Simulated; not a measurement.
The structure in question:

```cif
data_structure
_symmetry_space_group_name_H-M 'P 1'
_symmetry_Int_Tables_number 1
_cell_length_a 6.5502
_cell_length_b 6.5502
_cell_length_c 3.6136
_cell_angle_alpha 90.000
_cell_angle_beta 90.000
_cell_angle_gamma 120.000
_cell_volume 134.27
loop_
_atom_site_label
_atom_site_type_symbol
_atom_site_fract_x
_atom_site_fract_y
_atom_site_fract_z
_atom_site_occupancy
Zr1 Zr 0.58547 0.00000 0.00000 1
Zr2 Zr 0.41453 0.41453 0.00000 1
Zr3 Zr 0.00000 0.58547 0.00000 1
Si1 Si 0.00000 0.00000 0.00000 1
Si2 Si 0.33333 0.66667 0.50000 1
Si3 Si 0.66667 0.33333 0.50000 1
Ru1 Ru 0.24526 0.00000 0.50000 1
Ru2 Ru 0.75474 0.75474 0.50000 1
Ru3 Ru 0.00000 0.24526 0.50000 1
```

What would you see if this were drawn?

The structure is one of ZrSiRu. Space group P-62m (No. 189), lattice primitive hexagonal. Counting shared atoms by their share gives 3 Zr, 3 Si, 3 Ru, or 9 atoms.

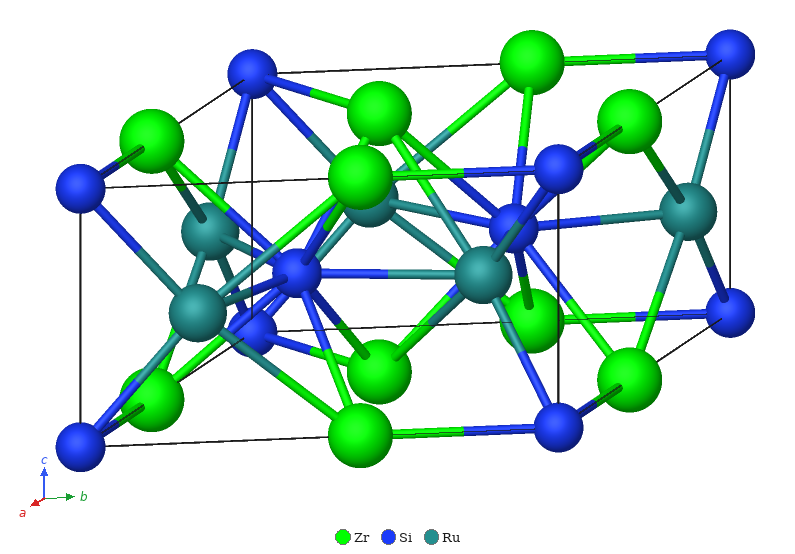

Shown here is a ball-and-stick view of the crystal, taken slightly off an axis. The outline marks the conventional unit cell.

It goes back to a structure based on an entry of the Crystallography Open Database. It was relaxed at fixed volume with the program, DFT r2SCAN, scalar-relativistic, plane waves, PAW.

At this level of theory the cell isn't at rest (compressed, at 14 GPa), so its distances can differ from those at equilibrium, the more so the softer the solid.

Time and hardware: a run of the r2SCAN fixed-volume relaxation behind this (9 atoms in its input) took 99 s on 2 threads of Intel Xeon Platinum 8488C (Sapphire Rapids), with a peak memory of 0.86 GiB. Command: `dft run input.yaml --threads 2 --pin off --max-ram 5120MiB --backend cpu --events-out ev --progress --plain --runs-dir out`. The host was shared with other jobs. The program was a development build.
